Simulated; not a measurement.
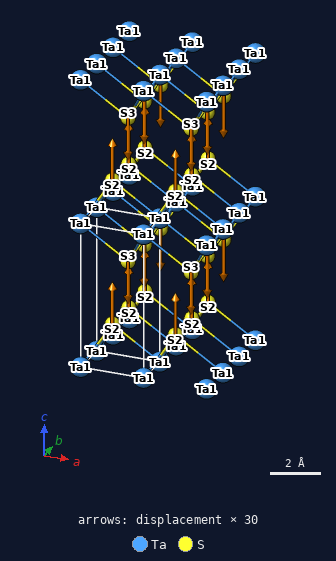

This is a relaxation of solid TaS$_{2}$ (set up in P-3m1) (coarse preliminary run). The starting structure is drawn; orange arrows show the displacements (the part carried along by the change of the cell is left out), magnified 30 times.

The picture is a ball-and-stick view of the cell of the calculation, repeated 2 × 3 × 2 with one cell outlined, seen slightly off an axis.

All numbers below come from DFT PBEsol, scalar-relativistic, plane waves, PAW.

The input:
```yaml
crystal:
  lattice:
    - [3.3500021206, 0.0, 0.0]
    - [-1.6750010603, 2.9011869392, 0.0]
    - [0.0, 0.0, 5.86]
  atoms:
    - { symbol: Ta, position: [0.0, 0.0, 0.0] }
    - { symbol: S, position: [0.3333333333, 0.6666666667, 0.25] }
    - { symbol: S, position: [0.6666666667, 0.3333333333, 0.75] }
basis:
  ecutwfc: 420
kpoints:
  mp_grid: { grid: [9, 9, 4] }
hamiltonian:
  xc: pbesol
scf:
  occupations: { method: gaussian, width: 0.1 }
output:
  forces: true
  stress: true
  eigenvalues: true
relax:
  adjacent_minimum: "off"
  f_tol: 0.05
  max_steps: 80
  cell: { stress_tol: 0.5 }
```

Run as
```bash
dft run input.yaml --threads 2 --pin off --max-ram 6144MiB --backend cpu --events-out ev --progress --plain --runs-dir out
```

### Which element moves most?

Sulfur: up to 0.059 Å, against 0.000 Å for tantalum.

### Describe the change and its energy.

Over 3 accepted moves (4 points after the start) the energy falls by 22.3 meV per atom. Largest force component: 0.99 eV/Å at the start, 0.016 eV/Å at the end. Pressure: 4.45 GPa at the start and 0.10 GPa at the end. At 1 point the geometry stayed and the basis and grid were re-selected for the new cell (energy shift of less than 0.05 meV per atom at most each time). The largest moves relative to the cell, 0.059 Å, are those of S2 and S3. S2 goes along +c. Ta stays in place. The drawn cell changes as follows: a = b 3.350 → 3.319 Å (−0.9 %), c 5.860 → 5.923 Å (+1.1 %); the volume changes by −0.8 %. Near-neighbour distances that change, for instance: Ta1–S2 2.426 → 2.458 Å, Ta1–Ta1 3.350 → 3.319 Å. Among the angles between lasting bonds that change: S2–Ta1–S3 92.7° → 95.1°, Ta1–S2–Ta1 87.3° → 84.9°, S2–Ta1–S2 87.3° → 84.9°. The space group stays P-3m1 (No. 164).
